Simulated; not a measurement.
## Single-point calculation of WSi2

- system: WSi2 (P6₄22, 9 atoms in the cell)
- method: DFT PBEsol, scalar-relativistic, plane waves, PAW, no spin polarisation

The structure was made by swapping elements on the sites of another compound; it need not be a known phase. It belongs to a series of runs on one base structure; here: Ta -> W on all its sites. Figures and captions count atoms from 1; the log counts them from 0 in places.

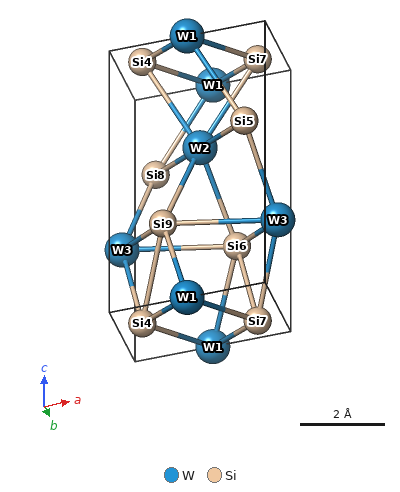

**Figure 1.** The structure as given in the input (ball-and-stick view of the cell of the calculation, seen at an oblique angle; atoms are numbered from 1 in the order of the input). An atom can appear more than once, as a periodic image.

### Results in brief

```csv
quantity,value
outcome,converged
space group (tolerance 0.01 Å),P6₄22 (181)
electrons treated,66
free energy,−34501.8224 eV
Fermi energy,16.983 eV
gap on the k-point mesh,none (metallic)
pressure,−5.66 GPa
largest force (length of the vector),0.525 eV/Å
hardware,"2 threads of Arm Neoverse V1, 24 GiB of memory available, shared host"
wall time,5.2 s (CPU time 10 s)
peak memory,0.39 GiB
```

### Notes

Spin–orbit coupling is left out, which matters for W.

### Input
```yaml
crystal:
  lattice:
    - [4.6956307207, 0.0, 0.0]
    - [-2.3478153603, 4.0665354909, 0.0]
    - [0.0, 0.0, 6.4661394188]
  atoms:
    - { symbol: W, position: [0.5, 0.0, 0.0] }
    - { symbol: W, position: [0.5, 0.5, 0.6666666667] }
    - { symbol: W, position: [0.0, 0.5, 0.3333333333] }
    - { symbol: Si, position: [0.1592827541, 0.3185655082, 0.0] }
    - { symbol: Si, position: [0.8407172459, 0.1592827541, 0.6666666667] }
    - { symbol: Si, position: [0.6814344918, 0.8407172459, 0.3333333333] }
    - { symbol: Si, position: [0.8407172459, 0.6814344918, 0.0] }
    - { symbol: Si, position: [0.1592827541, 0.8407172459, 0.6666666667] }
    - { symbol: Si, position: [0.3185655082, 0.1592827541, 0.3333333333] }
basis:
  ecutwfc: 420
kpoints:
  mp_grid: { grid: [6, 6, 4] }
hamiltonian:
  xc: pbesol
scf:
  occupations: { method: gaussian, width: 0.1 }
output:
  forces: true
  stress: true
  eigenvalues: true
```

Command:
```bash
dft run input.yaml --threads 2 --pin off --max-ram 5120MiB --backend cpu --events-out ev --progress --plain --runs-dir out
```

### Log
```
Engine: dft, aarch64-unknown-linux-gnu
Pseudopotentials: kind: paw
Pseudopotential: W, paw, valence charge 14, recommended cutoff 420 eV (normal), W.paw
Pseudopotential: Si, paw, valence charge 4, recommended cutoff 420 eV (normal), Si.paw
Functional definition: PBEsol
  exchange = pbesol_x
  correlation = pbesol_c
Crystal: 9 atoms, lattice volume = 123.471 Å³
Basis set: ecut = 420 eV, 2391 PW (Γ), exchange–correlation on 64×64×90 points (8 copies of the dense FFT grid, shifted against one another)
Bands: 42, of which v1, the nominal top of the filled ones, is band 33 counted from 1 (32 counted from 0)
Symmetry: 12 space group operations
Space group: P6422 (ITA 181), of the structure as read, at distance tolerance 5.0e-5 Å
k-points: 21 of 144 (time reversal used)
Non-local potential: W, projectors of the file, l = 0: 3, l = 1: 2, l = 2: 2, l = 3: 1
Non-local potential: Si, projectors of the file, l = 0: 2, l = 1: 2, l = 2: 2
PAW form: soft (Blöchl's): semilocal exchange-correlation on the pseudo side does not see the compensation charge
PAW frozen core: W, regenerated for the run's functional, and the local potential with it (the file was generated under x = pbe(κ = 0.804, μ = 0.2195149727645171), c = pbe(β = 0.06672455060314922))
PAW frozen core: Si, regenerated for the run's functional, and the local potential with it (the file was generated under x = pbe(κ = 0.804, μ = 0.2195149727645171), c = pbe(β = 0.06672455060314922))
PAW one-centre angular grid: W, 590 points (default); XC on 64 Gauss nodes
PAW one-centre angular grid: Si, 110 points (default); XC on 64 Gauss nodes
Initial density: superposition of atomic densities (neutral atoms: chi_scale 0, normalization atom), corrected by the library's trained network
Initial wavefunctions: pseudopotential atomic-orbital guess
Functional: x = pbesol(κ = 0.804, μ = 0.12345679012345678), c = pbesol(β = 0.046)
SCF iter   1: F=—  HF=-34501.854950 eV  |F-HF|=—  |Δ(HF+E_count)|=         —  Δρ=9.65e-3  dr2=1.65e-1  ethr=1.77e-3  ⟨swp⟩=7.0  Hψ=4047  notcnv=0
preconditioner: auto → Kerker (q_TF=auto, 2.458 Å⁻¹)  [metal: Δε(μ)=0.032 eV  Ē_g=7.429 eV  σ=0.100 eV  W_gap=0.17  n_scr=22 (ndim 8)  ℏωp=21.7 eV  f_vac=0.000  D(μ)=0.66/eV (n_scr^D=2)]
SCF iter   2: F=—  HF=-34501.829618 eV  |F-HF|=—  |Δ(HF+E_count)|=   2.53e-2  Δρ=4.87e-3  dr2=3.76e-2  ethr=2.50e-4  ⟨swp⟩=1.0  Hψ=1051  notcnv=0
preconditioner: auto → Resta (q_TF=auto, 2.458 Å⁻¹)  ε∞=9.5  [insulator: Δε(μ)=0.274 eV  Ē_g=7.444 eV  σ=0.100 eV  W_gap=0.59  n_scr=22 (ndim 8)  ℏωp=21.7 eV  f_vac=0.000  D(μ)=0.75/eV (n_scr^D=2)  ε∞_Penn≈9.5]
SCF iter   3: F=—  HF=-34501.822538 eV  |F-HF|=—  |Δ(HF+E_count)|=   7.08e-3  Δρ=6.01e-4  dr2=4.57e-4  ethr=5.69e-5  ⟨swp⟩=2.0  Hψ=1127  notcnv=0
automatic band count: iteration 3 solves 41 bands in place of 42: the levels show a gap, and the empty bands left out lie too high to hold charge; the band table lists the bands solved (type scf.n_extra_bands for more)
SCF iter   4: F=—  HF=-34501.822462 eV  |F-HF|=—  |Δ(HF+E_count)|=   7.64e-5  Δρ=8.09e-5  dr2=4.01e-6  ethr=6.93e-7  ⟨swp⟩=2.0  Hψ=1266  notcnv=0
SCF iter   5: F=—  HF=-34501.822441 eV  |F-HF|=—  |Δ(HF+E_count)|=   2.12e-5  Δρ=1.52e-5  dr2=2.35e-7  ethr=6.07e-9  ⟨swp⟩=2.8  Hψ=1538  notcnv=0
SCF iter   6: F=-34501.822441 eV  HF=-34501.822441 eV  |F-HF|=6.04e-10  |Δ(HF+E_count)|=   5.67e-8  Δρ=1.80e-6  dr2=2.39e-9  ethr=1.52e-10  ⟨swp⟩=9.4  Hψ=3629  notcnv=0
SCF 1 converged in 6 iterations: F = -34501.822441 eV  dr2 = 2.39e-9
  greatest PAW one-centre occupation: 1.000 electrons in one spin orbital (limit 2), on the W atom at site 1 (counted from 0), in its partial waves of l = 0
SCF converged after 6 iterations
Free energy (F): -34501.822441 eV
Harris-Foulkes:  -34501.822441 eV  (|F-HF|=6.04e-10)
Internal energy: -34501.818267 eV  (E = F + TS)
E sigma→0 (E₀):  -34501.820354 eV
Entropy (-TS):   -0.004174 eV (-0.464 meV/atom)
Fermi energy:    16.982795 eV
--- Per-component energies (eV) ---
  E_band       = -263.285299
  E_kinetic    = 1621.394181
  E_local      = -2883.384622  (includes V_loc(G=0)·N_el)
  E_nonlocal   = 160.493998
  E_hartree    = 1125.315755
  E_xc         = -1136.624055
  E_vxc        = -1013.974986  (∫ρ·V_xc dr)
  E_paw        = -28302.731554  (= ΣΔE_a)
  E_vpaw       = -398.443544  (= ΣTr[D̂ρ^β])
  E_aug_tail   = -0.000140  (compensation charges beyond the density's cutoff)
  E_ewald      = -5087.136570
  E_core_change = 0.854740  (= ΣΔE_core)
  E_smearing   = -0.004174  (= −TS)
  E_closure    = 0.000000  (closes the sum)
  Σ components = -34501.822441   (vs F -34501.822441, Δ=0.00e0)
--- Forces (eV/Å), atoms counted from 1 ---
  atom   1  W      0.00000000     0.00000000     0.00000000
  atom   2  W      0.00000000     0.00000000    -0.00000000
  atom   3  W     -0.00000000     0.00000000     0.00000000
  atom   4  Si     0.00000000     0.52549197     0.00000000
  atom   5  Si    -0.45508940     0.26274599    -0.00000000
  atom   6  Si    -0.45508940    -0.26274599     0.00000000
  atom   7  Si    -0.00000000    -0.52549197    -0.00000000
  atom   8  Si     0.45508940    -0.26274599     0.00000000
  atom   9  Si     0.45508940     0.26274599    -0.00000000
  max |Σ_I F_I| component: 3.33e-16 eV/Å
--- Stress (GPa, compression-positive) ---
       -9.189492       0.000000       0.000000
        0.000000      -9.189492       0.000000
        0.000000       0.000000       1.386561
  P = ⅓ Tr σ = -5.6641 GPa (-56.641 kbar)
--- Band table (eV; the first three rows and the last of 21) ---
  k-point 0: bands = ["-57.3734", "-57.3608", "-57.3608", "-21.7809", "-21.7809", "-21.7512", "-21.7363", "-21.7363", "-21.7065", "-21.6138", "-21.6138", "-21.5978", "2.2958", "5.7222", "5.7222", "9.1653", "9.8791", "9.8791", "10.1394", "10.1394", "11.1035", "11.9433", "11.9433", "12.2723", "13.1820", "13.1820", "13.2251", "13.2251", "13.4040", "13.4040", "13.4949", "14.3342", "16.1930", "18.7894", "18.7894", "19.0664", "19.2016", "19.3759", "19.3759", "19.4315", "19.8022"]
  k-point 1: bands = ["-57.3723", "-57.3650", "-57.3578", "-21.7916", "-21.7671", "-21.7663", "-21.7493", "-21.7029", "-21.6924", "-21.6499", "-21.6110", "-21.5870", "2.5453", "4.3787", "7.0615", "9.3739", "9.7518", "9.8352", "10.3056", "10.6283", "10.8419", "11.0830", "11.2907", "11.6631", "12.8680", "13.2728", "13.3029", "13.4900", "13.6311", "13.6891", "14.2795", "14.7432", "16.7613", "18.1328", "18.9668", "19.1682", "19.3318", "19.3798", "19.4200", "19.4708", "19.5331"]
  k-point 2: bands = ["-57.3692", "-57.3692", "-57.3567", "-21.7955", "-21.7781", "-21.7532", "-21.7532", "-21.6839", "-21.6839", "-21.6462", "-21.6462", "-21.5772", "3.2673", "3.2673", "7.9050", "9.4656", "9.6092", "9.8842", "9.8842", "10.8324", "10.8324", "10.9697", "10.9697", "11.5810", "12.9103", "12.9433", "12.9433", "13.2427", "13.8548", "14.0543", "14.0543", "16.5480", "16.5480", "18.8807", "18.8807", "18.9846", "19.0918", "19.4630", "19.4630", "19.5376", "19.5598"]
  k-point 20: bands = ["-57.3691", "-57.3629", "-57.3629", "-21.7968", "-21.7968", "-21.7795", "-21.7287", "-21.7161", "-21.7161", "-21.6118", "-21.6118", "-21.5785", "5.3251", "5.3251", "5.9555", "6.7820", "6.7820", "7.8154", "10.4906", "10.9653", "10.9653", "11.3754", "12.8510", "12.8510", "13.2215", "13.2567", "13.2567", "13.3755", "14.7453", "14.7453", "15.2981", "15.2981", "16.4160", "17.4744", "17.4744", "17.6727", "18.4912", "18.4912", "18.9762", "19.3303", "19.3303"]
```

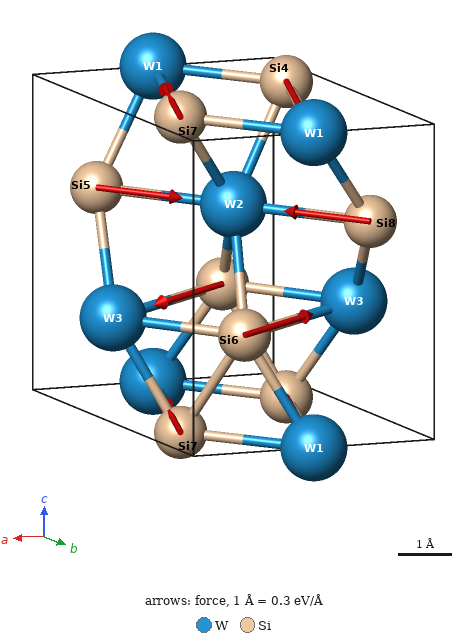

**Figure 2.** Forces on the atoms as red arrows (ball-and-stick view of the cell of the calculation, seen at an oblique angle; atoms are numbered from 1 in the order of the input). The largest act on all 6 Si atoms (0.53 eV/Å). The geometry is not a stationary point of this energy.

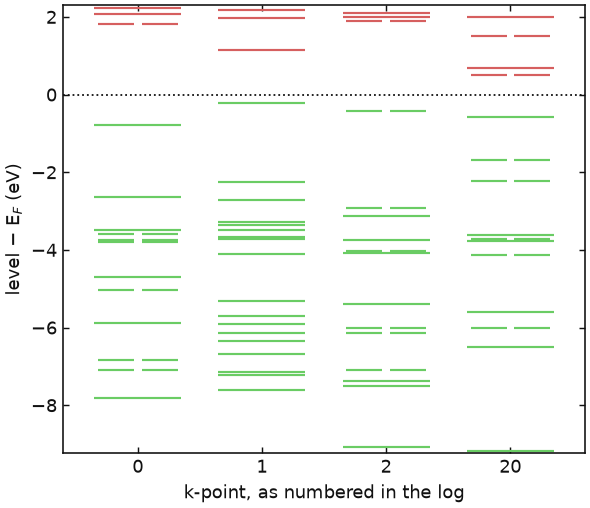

**Figure 3.** Kohn–Sham levels near the Fermi level (dotted) at the few k-points that the log prints; levels within 0.02 eV of each other stand side by side. The system is metallic on the full mesh.
